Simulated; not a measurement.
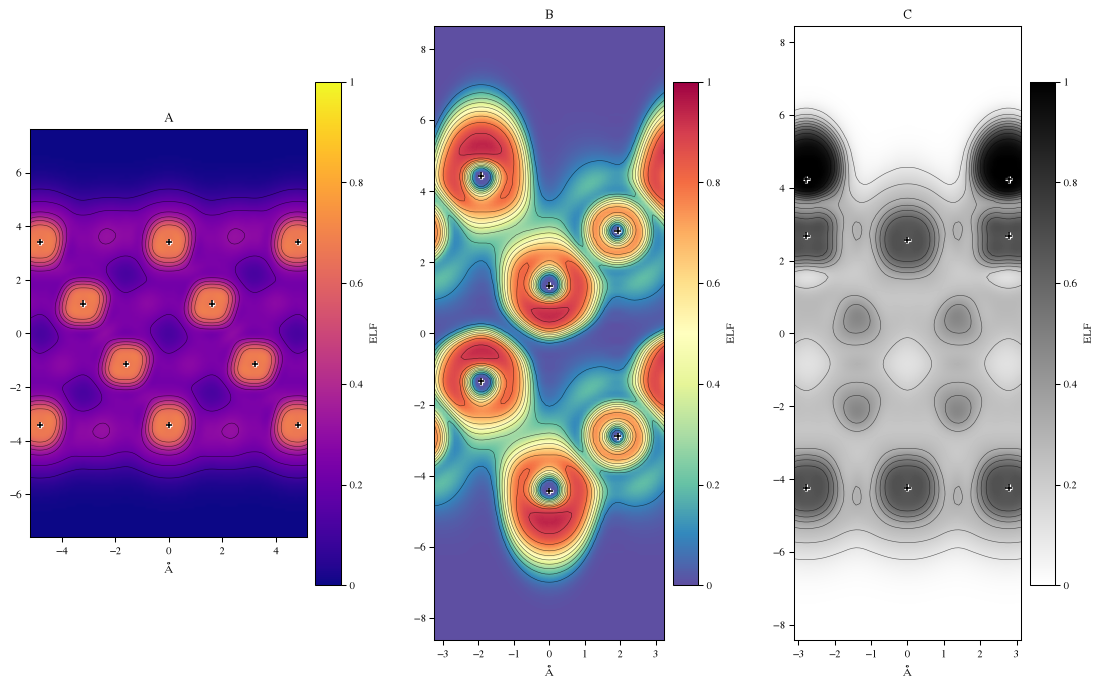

The ELF of 3 systems, each on a plane through atoms (crosses mark nuclei in the plane).

Computed with an electronic-structure code, DFT PBE+D3(BJ), scalar-relativistic, plane waves, PAW.

System 1: TaS$_{2}$ (slab), the (110) plane of the calculation cell, a cut from vacuum to vacuum. 

```yaml
crystal:
  lattice:
    - [3.32833, 0.00000, 0.00000]
    - [-1.66416, 2.88242, 0.00000]
    - [0.00000, 0.00000, 23.87699]
  atoms:
    - { symbol: S, position: [0.66667, 0.33333, 0.31411] }
    - { symbol: Ta, position: [0.00000, 0.00000, 0.37882] }
    - { symbol: S, position: [0.33333, 0.66667, 0.44353] }
    - { symbol: S, position: [0.66667, 0.33333, 0.55647] }
    - { symbol: Ta, position: [0.00000, 0.00000, 0.62118] }
    - { symbol: S, position: [0.33333, 0.66667, 0.68589] }
```

System 2: HPt$_{16}$ (slab), the (100) plane of the calculation cell, a cut from vacuum to vacuum. Relaxed with some atoms or directions held in place (force components of up to 0.3 eV/Å remain); computed without spin polarisation.

```
Pt H
1.0
     5.55589    0.00000    0.00000
    -2.77794    4.81154    0.00000
     0.00000    0.00000   25.80455
Pt H
16 1
Direct
  0.33333 0.16667 0.32940
  0.33333 0.66667 0.32940
  0.83333 0.16667 0.32940
  0.83333 0.66667 0.32940
  0.66667 0.33333 0.41730
  0.66667 0.83333 0.41730
  0.16667 0.33333 0.41730
  0.16667 0.83333 0.41730
  0.00178 0.50089 0.50512
  0.00000 0.00000 0.50445
  0.49911 0.50089 0.50512
  0.49911 0.99822 0.50512
  0.33333 0.66667 0.59759
  0.33386 0.16693 0.59329
  0.83307 0.66614 0.59329
  0.83307 0.16693 0.59329
  0.33333 0.66667 0.65770
```

System 3: Pt (slab), the (110) plane of the calculation cell, a cut from vacuum to vacuum. 

Match each panel to its system.

Answer. Panel A is system 3, Pt: the plane holds Pt. Pt–Pt (2.78 Å): the ELF is about 0.25 at the midpoint (no shared electron pair shows on this line). Panel B is system 1, TaS$_{2}$: the plane holds S and Ta. Ta–S (2.47 Å): the ELF peaks at about 0.85 in the valence shell of S, 0.8 Å from its nucleus, and is about 0.40 at the midpoint. Panel C is system 2, HPt$_{16}$: the plane holds Pt and H. Pt–H (1.55 Å): the ELF climbs to about 1 towards the hydrogen.

Wall time of the runs: PBE+D3(BJ) single point (6 atoms), 13 s on one thread of Intel Xeon Platinum 8175M (Skylake/Cascade Lake); PBE+D3(BJ) relaxation (2 runs, 16 to 17 atoms), 51 to 70 s each on 4 threads of Intel Xeon Platinum 8488C (Sapphire Rapids). Launch command of the longest: `dft run input.yaml --threads 4 --pin off --max-ram 10240MiB --backend cpu --events-out ev --progress --plain --runs-dir out`. Each time covers all that its run computed. The hosts were shared, so the times are rough. The program was a development build.
